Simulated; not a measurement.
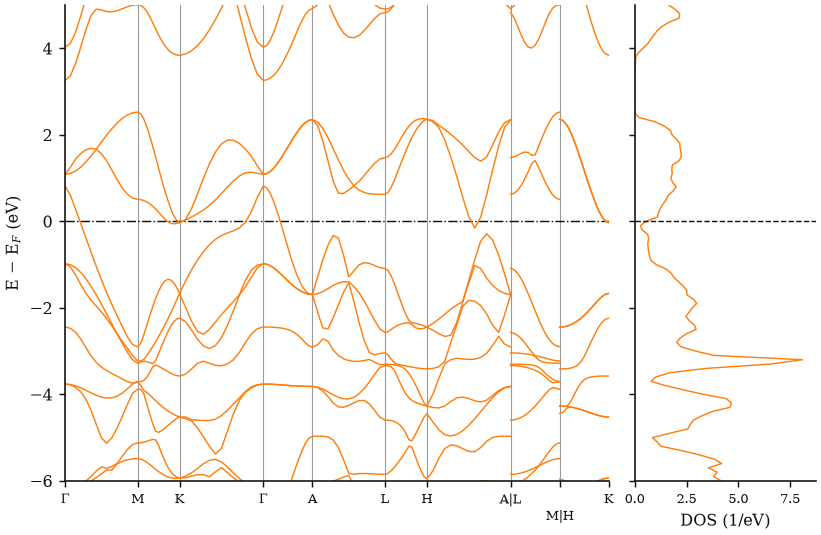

Band structure and density of states. Energies are counted from the Fermi level.

### Which system does the plot belong to?
A. PtSe₂, space group P-3m1 (No. 164), 3 atoms in the cell; PBEsol
B. LiTaO₃, space group R3c, 10 atoms in the cell; r2SCAN
C. InB₅As₆, space group P1 (No. 1), 24 atoms in the cell; PBEsol

A. A metal: bands cross the Fermi level along this path. The last band that the electron count would fill rises to 0.81 eV above the Fermi level at Γ, leaving holes there, and the next band dips to 0.15 eV below it between H and A, holding electrons: an overlap of 0.97 eV. At Γ the nearest levels lie 0.98 eV below and 0.81 eV above the Fermi level. A hexagonal (primitive) lattice: the path Γ–M–K–Γ–A–L–H–A|L–M|H–K runs through the special points of its Brillouin zone.

Level of theory: DFT PBEsol, scalar-relativistic, plane waves, PAW, no spin polarisation, 12×12×10 k mesh.

Spin-orbit coupling is left out, which matters for Pt.

Wall-clock times: r2SCAN single point (10 atoms), 2.2 min on 2 threads; PBEsol single point (2 runs, 3 to 24 atoms), 3.2 to 3.8 min each on 1 to 4 threads. They ran on various Arm Neoverse and Intel Xeon processors. This isn't a like-for-like benchmark. The hosts were shared with other jobs. The program was a development build.
